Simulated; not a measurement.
Consider ZrSiRu.

Space group P-62m; not relaxed (largest force 0.5 eV/Å); the calculation finds a residual pressure of about 3 GPa at this fixed cell.

```
Zr Si Ru
1.0
     6.68380    0.00000    0.00000
    -3.34190    5.78834    0.00000
     0.00000    0.00000    3.67170
Zr Si Ru
3 3 3
Direct
  0.58000 0.00000 0.50000
  0.42000 0.42000 0.50000
  0.00000 0.58000 0.50000
  0.00000 0.00000 0.50000
  0.33333 0.66667 0.00000
  0.66667 0.33333 0.00000
  0.24800 0.00000 0.00000
  0.75200 0.75200 0.00000
  0.00000 0.24800 0.00000
```

All numbers below come from an electronic-structure code, DFT PBE, scalar-relativistic, plane waves, PAW.

**What makes up the frontier states of this crystal?**

The calculation finds no gap at the Fermi level. The states at the Fermi level: Ru 4d (45 %), Zr 4d (35 %) and Si 3p (15 %) by Löwdin projection on a minimal orbital set; in space Ru about 55 %, Zr about 30 % and Si about 20 %.

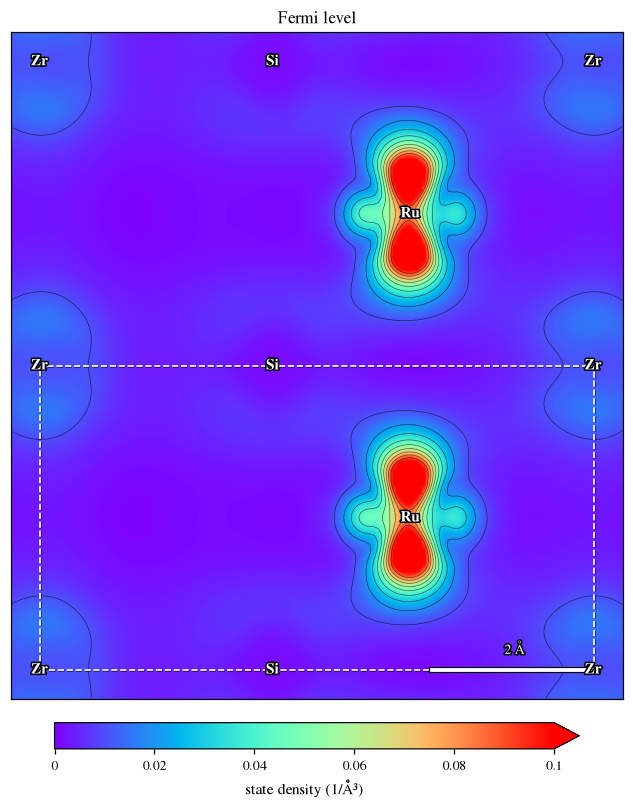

Computed densities of these states (window −0.25 to +0.25 eV about the Fermi level) on the (010) plane of the conventional cell.

The plotted fields are those of the smooth pseudo-waves, so they aren't physical inside the PAW spheres.

Run time: 61 s on 2 threads of Arm Neoverse N1 (shared host), peak memory 0.62 GiB.
